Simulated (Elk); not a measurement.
Run report: TiAu, single-point calculation

TiAu (Pm-3m, 4 atoms in the cell), computed with DFT, PBE, all-electron APW+lo, core hole, Dirac cores, scalar-relativistic bands, no spin polarisation (Elk 11.2.3 (patched build)).

The structure derives from an entry of the Crystallography Open Database. It belongs to a series of runs on one base structure; here: hole of 1 electron in 2p3/2 of atom 3 (Au).

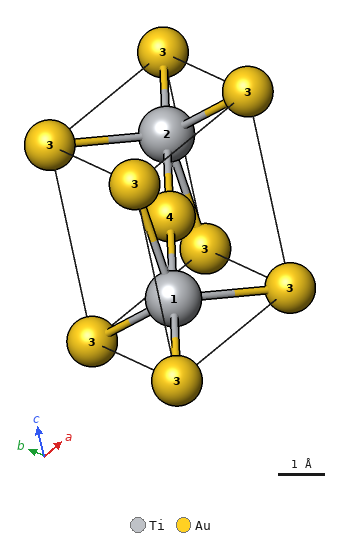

Fig. 1: The input geometry (ball-and-stick view of the cell of the calculation, seen slightly off an axis; atoms are numbered from 1 in the order of the input). Near neighbours in the crystal (not all of them lie inside the picture): Ti has 8 Au at 2.82 Å; Au has 8 Ti at 2.82 Å.

**Input file (elk.in)**
```
tasks
  0

xctype
  20

rgkmax
  7.0

gmaxvr
  12.0

lmaxapw
  8

lmaxo
  6

lmaxi
  3

nrmtscf
  1.5

nempty
  5

epspot
  1e-06

epsengy
  1e-05

maxscl
  120

lradstp
  4

swidth
  0.003

sppath
  './'

avec
  0.00000000000 6.14916880953 6.14916880953
  6.14916880953 0.00000000000 6.14916880953
  6.14916880953 6.14916880953 0.00000000000

atoms
  3
  'Ti.in'
  2
  0.250000000000 0.250000000000 0.250000000000   0.000 0.000 0.000
  0.750000000000 0.750000000000 0.750000000000   0.000 0.000 0.000
  'Au_h1.in'
  1
  0.000000000000 0.000000000000 0.000000000000   0.000 0.000 0.000
  'Au.in'
  1
  0.500000000000 0.500000000000 0.500000000000   0.000 0.000 0.000

ngridk
  7 7 7
```

Machine: 1 thread of Arm Neoverse V1, 112 GiB of memory available, shared host.

Run as:
```bash
OMP_NUM_THREADS=1 elk
```

**Standard output**
```
┌─────────────────────────────────┐
│ Elk code version 11.2.3 started │
└─────────────────────────────────┘

Info(readinput): the functional depends on the density's gradient
 twice the muffin-tin radial points are taken where nrmtscf is not given

┌──────────────────┐
│ Current task : 0 │
└──────────────────┘

Warning(gndstate): core states of species 2 leak from the muffin-tin :   0.1040287412E-03

Warning(gndstate): core states of species 3 leak from the muffin-tin :   0.1501370732E-03

┌──────────────────┐
│ Elk code stopped │
└──────────────────┘
```

**INFO.OUT (set-up, first and last loops)**
```
┌─────────────────────────┐
│ Elk code version 11.2.3 │
└─────────────────────────┘

All units are atomic (Hartree, Bohr, etc.)

┌─────────────────────────────────────────────────┐
│ Ground-state run starting from atomic densities │
└─────────────────────────────────────────────────┘

Lattice vectors :
   0.000000000       6.149168810       6.149168810
   6.149168810       0.000000000       6.149168810
   6.149168810       6.149168810       0.000000000

Reciprocal lattice vectors :
 -0.5108971230      0.5108971230      0.5108971230
  0.5108971230     -0.5108971230      0.5108971230
  0.5108971230      0.5108971230     -0.5108971230

Unit cell volume      :    465.0281493
Brillouin zone volume :   0.5334090287

Muffin-tin inner radius fraction :   0.1000000000E-01

Nuclei treated as point charges

Species : 1 (Ti)
 parameters loaded from : Ti.in
 name : titanium
 nuclear charge    :   -22.00000000
 electronic charge :    22.00000000
 atomic mass :    87256.20317
 muffin-tin radius :    2.330000000
 number of radial points in muffin-tin :    749
 inner part over the whole radius :   0.9259333273E-02
 number on inner part of muffin-tin    :    529
 approximate nuclear radius :   0.6805665174E-04
 number of mesh points to nuclear radius :    258
 atomic positions (lattice), magnetic fields (Cartesian) :
  1 :   0.25000000  0.25000000  0.25000000    0.00000000  0.00000000  0.00000000
  2 :  -0.25000000 -0.25000000 -0.25000000    0.00000000  0.00000000  0.00000000

Species : 2 (Au_h1)
 parameters loaded from : Au_h1.in
 name : gold
 nuclear charge    :   -79.00000000
 electronic charge :    79.00000000
 atomic mass :    359048.0562
 muffin-tin radius :    2.720000000
 number of radial points in muffin-tin :   1049
 inner part over the whole radius :   0.9497502580E-02
 number on inner part of muffin-tin    :    757
 approximate nuclear radius :   0.1033733540E-03
 number of mesh points to nuclear radius :    411
 atomic positions (lattice), magnetic fields (Cartesian) :
  1 :   0.00000000  0.00000000  0.00000000    0.00000000  0.00000000  0.00000000

Species : 3 (Au)
 parameters loaded from : Au.in
 name : gold
 nuclear charge    :   -79.00000000
 electronic charge :    79.00000000
 atomic mass :    359048.0562
 muffin-tin radius :    2.720000000
 number of radial points in muffin-tin :   1049
 inner part over the whole radius :   0.9497502580E-02
 number on inner part of muffin-tin    :    757
 approximate nuclear radius :   0.1033733540E-03
 number of mesh points to nuclear radius :    411
 atomic positions (lattice), magnetic fields (Cartesian) :
  1 :   0.50000000  0.50000000  0.50000000    0.00000000  0.00000000  0.00000000

Total number of atoms per unit cell :    4
Total muffin-tin volume :    274.5583171
 ratio of muffin-tin to unit cell volume :   0.5904122525

Spin treatment :
 spin-unpolarised

Number of Bravais lattice symmetries :   48
Number of crystal symmetries         :   48
Crystal has inversion symmetry
Real symmetric eigensolver will be used

k-point grid :      7     7     7
k-point offset :    0.000000000       0.000000000       0.000000000
k-point set is reduced with full crystal symmetry group
Total number of k-points :       20

Muffin-tin radius times maximum |G+k| :    7.000000000
 using average radius
Maximum |G+k| for APW functions       :    2.772277228
Maximum (1/2)|G+k|²                   :    3.842760514
Maximum |G| for potential and density :    12.00000000
Constant for pseudocharge density :    8
 order of it for each species :   15  15  15
 order of it for pair densities of each species (exact exchange by exxq0 0: 15) :    8  11  11
Radial integration step length :    4

G-vector grid sizes :     35    35    35
Number of G-vectors :    13539

Maximum angular momentum used for
 APW functions            :    8
 outer part of muffin-tin :    6
 inner part of muffin-tin :    3

Total nuclear charge    :   -202.0000000
Total core charge       :    115.0000000
Total valence charge    :    87.00000000
Total excess charge     :    0.000000000
Total electronic charge :    202.0000000

Effective Wigner radius, rₛ :   0.8191179089

Number of empty states         :     20
Total number of valence states :     64
Total number of core states    :    116

Third-order local-orbitals added for an l without core states : T
Total number of local-orbitals :    112

Exchange-correlation functional :     20     0     0
 Perdew-Burke-Ernzerhof, Phys. Rev. Lett. 77, 3865 (1996)
 gradient requirement :    1
 generalised gradient approximation (GGA)

Smearing type :    3
 Fermi-Dirac
Smearing width :   0.3000000000E-02
Effective electronic temperature (K) :    947.3250744

Mixing type :    3
 Broyden mixing, J. Phys. A: Math. Gen. 17, L317 (1984)

Kohn-Sham potential initialised from atomic data

┌──────────────────────────────┐
│ Self-consistent loop started │
└──────────────────────────────┘

┌─────────────────┐
│ Loop number : 1 │
└─────────────────┘

Energies :
 Fermi                       :     0.20132823987019
 sum of occupied eigenvalues :     -24175.639261036
 electron kinetic            :      45036.435879698
 core electron kinetic       :      43087.214112008
 Coulomb                     :     -83597.601332640
 Coulomb potential           :     -68204.777371801
 nuclear-nuclear             :     -3556.3107252283
 electron-nuclear            :     -91960.273019702
 Hartree                     :      11918.982412290
 Madelung                    :     -49495.212646739
 xc potential                :     -1007.2977689320
 exchange                    :     -793.30568335220
 correlation                 :     -11.664868600825
 electron entropic           :    -0.48595158332408E-02
 total energy                :     -39366.140864411

Charges :
 core                        :    115.0000000
 valence                     :    87.00000000
 interstitial                :    5.951542503
 muffin-tins (core leakage)
  species : 1 (Ti)
   atom 1                    :    20.33186015     ( -0.7510036752E-06)
   atom 2                    :    20.33186015     ( -0.7510036752E-06)
  species : 2 (Au_h1)
   atom 1                    :    77.82697715     (  0.1159589446E-03)
  species : 3 (Au)
   atom 1                    :    77.55776004     (  0.1724677713E-03)
 total in muffin-tins        :    196.0484575
 total calculated charge     :    201.9991995
 total charge                :    202.0000000
 error                       :   0.8005297484E-03

┌─────────────────┐
│ Loop number : 2 │
└─────────────────┘

Energies :
 Fermi                       :     0.20251707411549
 sum of occupied eigenvalues :     -24176.029743573
 electron kinetic            :      45036.956967853
 core electron kinetic       :      43087.117412801
 Coulomb                     :     -83598.468424805
 Coulomb potential           :     -68203.271252352
 nuclear-nuclear             :     -3556.3107252283
 electron-nuclear            :     -91963.532614724
 Hartree                     :      11921.374915147
 Madelung                    :     -49496.832798629
 xc potential                :     -1009.7154590741
 exchange                    :     -793.34692730110
 correlation                 :     -11.665222074453
 electron entropic           :    -0.48022277791146E-02
 total energy                :     -39366.528408555

Charges :
 core                        :    115.0000000
 valence                     :    87.00000000
 interstitial                :    5.934631337
 muffin-tins (core leakage)
  species : 1 (Ti)
   atom 1                    :    20.31194840     ( -0.7510049471E-06)
   atom 2                    :    20.31194840     ( -0.7510049471E-06)
  species : 2 (Au_h1)
   atom 1                    :    77.83552471     (  0.1156306364E-03)
  species : 3 (Au)
   atom 1                    :    77.60594716     (  0.1715963617E-03)
 total in muffin-tins        :    196.0653687
 total calculated charge     :    201.9992137
 total charge                :    202.0000000
 error                       :   0.7863127524E-03

RMS change in Kohn-Sham potential (target) :   0.3540904873     (  0.1000000000E-05)
Absolute change in total energy (target)   :   0.3875441443     (  0.1000000000E-04)

[... loops left out ...]

┌──────────────────┐
│ Loop number : 18 │
└──────────────────┘

Energies :
 Fermi                       :     0.32639753541549
 sum of occupied eigenvalues :     -24166.062665827
 electron kinetic            :      45057.987961074
 core electron kinetic       :      43087.598306125
 Coulomb                     :     -83617.571893635
 Coulomb potential           :     -68170.179637556
 nuclear-nuclear             :     -3556.3107252283
 electron-nuclear            :     -92035.345216225
 Hartree                     :      11974.084047818
 Madelung                    :     -49532.482074857
 xc potential                :     -1053.8709893450
 exchange                    :     -794.51526025294
 correlation                 :     -11.670352997181
 electron entropic           :    -0.50929186112119E-02
 total energy                :     -39365.774638730

Charges :
 core                        :    115.0000000
 valence                     :    87.00000000
 interstitial                :    5.355230359
 muffin-tins (core leakage)
  species : 1 (Ti)
   atom 1                    :    20.12069120     ( -0.7510254072E-06)
   atom 2                    :    20.12069120     ( -0.7510254072E-06)
  species : 2 (Au_h1)
   atom 1                    :    78.11419438     (  0.1040287431E-03)
  species : 3 (Au)
   atom 1                    :    78.28919287     (  0.1501370799E-03)
 total in muffin-tins        :    196.6447696
 total calculated charge     :    201.9992553
 total charge                :    202.0000000
 error                       :   0.7447228577E-03

RMS change in Kohn-Sham potential (target) :   0.4637227456E-07 (  0.1000000000E-05)
Absolute change in total energy (target)   :   0.5458627129E-05 (  0.1000000000E-04)

Convergence targets achieved

┌──────────────────┐
│ Loop number : 19 │
└──────────────────┘

Energies :
 Fermi                       :     0.32639757478049
 sum of occupied eigenvalues :     -24166.062660606
 electron kinetic            :      45057.987966100
 core electron kinetic       :      43087.598308708
 Coulomb                     :     -83617.571896258
 Coulomb potential           :     -68170.179638138
 nuclear-nuclear             :     -3556.3107252283
 electron-nuclear            :     -92035.345221138
 Hartree                     :      11974.084050108
 Madelung                    :     -49532.482077189
 xc potential                :     -1053.8709885678
 exchange                    :     -794.51526028906
 correlation                 :     -11.670352988013
 electron entropic           :    -0.50929190024304E-02
 total energy                :     -39365.774636354

Charges :
 core                        :    115.0000000
 valence                     :    87.00000000
 interstitial                :    5.355230185
 muffin-tins (core leakage)
  species : 1 (Ti)
   atom 1                    :    20.12069121     ( -0.7510248210E-06)
   atom 2                    :    20.12069121     ( -0.7510248210E-06)
  species : 2 (Au_h1)
   atom 1                    :    78.11419440     (  0.1040287412E-03)
  species : 3 (Au)
   atom 1                    :    78.28919299     (  0.1501370732E-03)
 total in muffin-tins        :    196.6447698
 total calculated charge     :    201.9992553
 total charge                :    202.0000000
 error                       :   0.7447252312E-03

┌──────────────────────────────┐
│ Self-consistent loop stopped │
└──────────────────────────────┘

Warning : core states of species 2 leak from the muffin-tin :   0.1040287412E-03

Warning : core states of species 3 leak from the muffin-tin :   0.1501370732E-03

Wrote STATE.OUT
```

**File EVALCORE.OUT**
```
Species :    1 (Ti), atom :    1
 n =  1, l =  0, k =  1 :   -178.3786589
 n =  2, l =  0, k =  1 :   -19.21116288
 n =  2, l =  1, k =  1 :   -15.94655462
 n =  2, l =  1, k =  2 :   -15.73443745

Species :    1 (Ti), atom :    2
 n =  1, l =  0, k =  1 :   -178.3786589
 n =  2, l =  0, k =  1 :   -19.21116288
 n =  2, l =  1, k =  1 :   -15.94655462
 n =  2, l =  1, k =  2 :   -15.73443745

Species :    2 (Au_h1), atom :    1
 n =  1, l =  0, k =  1 :   -2976.637897
 n =  2, l =  0, k =  1 :   -530.2622084
 n =  2, l =  1, k =  1 :   -509.9117268
 n =  2, l =  1, k =  2 :   -441.6860543
 n =  3, l =  0, k =  1 :   -125.8993136
 n =  3, l =  1, k =  1 :   -116.5481190
 n =  3, l =  1, k =  2 :   -101.2989982
 n =  3, l =  2, k =  2 :   -85.76814464
 n =  3, l =  2, k =  3 :   -82.41522802
 n =  4, l =  0, k =  1 :   -27.32764283
 n =  4, l =  1, k =  1 :   -23.24387668
 n =  4, l =  1, k =  2 :   -19.56189135
 n =  4, l =  2, k =  2 :   -12.82612104
 n =  4, l =  2, k =  3 :   -12.12228229
 n =  5, l =  0, k =  1 :   -3.836863176

Species :    3 (Au), atom :    1
 n =  1, l =  0, k =  1 :   -2963.738411
 n =  2, l =  0, k =  1 :   -522.1936854
 n =  2, l =  1, k =  1 :   -500.6564420
 n =  2, l =  1, k =  2 :   -433.1859559
 n =  3, l =  0, k =  1 :   -122.9525516
 n =  3, l =  1, k =  1 :   -113.2880854
 n =  3, l =  1, k =  2 :   -98.39760846
 n =  3, l =  2, k =  2 :   -82.38961443
 n =  3, l =  2, k =  3 :   -79.18985240
 n =  4, l =  0, k =  1 :   -26.38610403
 n =  4, l =  1, k =  1 :   -22.26631356
 n =  4, l =  1, k =  2 :   -18.69526962
 n =  4, l =  2, k =  2 :   -11.96474398
 n =  4, l =  2, k =  3 :   -11.29973090
 n =  5, l =  0, k =  1 :   -3.579297016
```

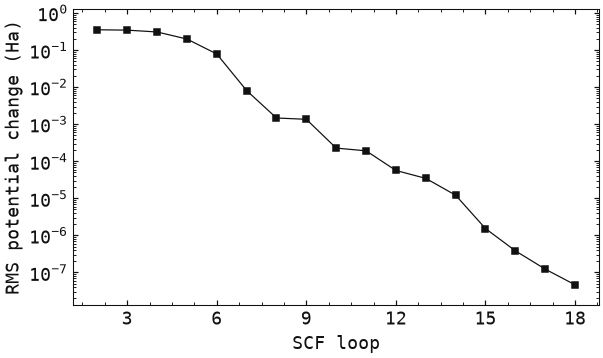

Fig. 2: Convergence of the self-consistent field: RMS potential change against the SCF loop. The residual falls at every step.

**Results in brief**

| quantity | value |
| --- | --- |
| outcome | converged |
| space group (tolerance 0.01 Å) | Pm-3m (221) |
| total energy | −39365.774636 hartree |
| Fermi energy | 0.326398 hartree |
| wall time | 31 s |
| peak memory | 0.08 GiB |

**Remarks**

The program warns: core states of species 2 leak from the muffin-tin; core states of species 3 leak from the muffin-tin. Spin–orbit coupling is left out, which matters for Au.
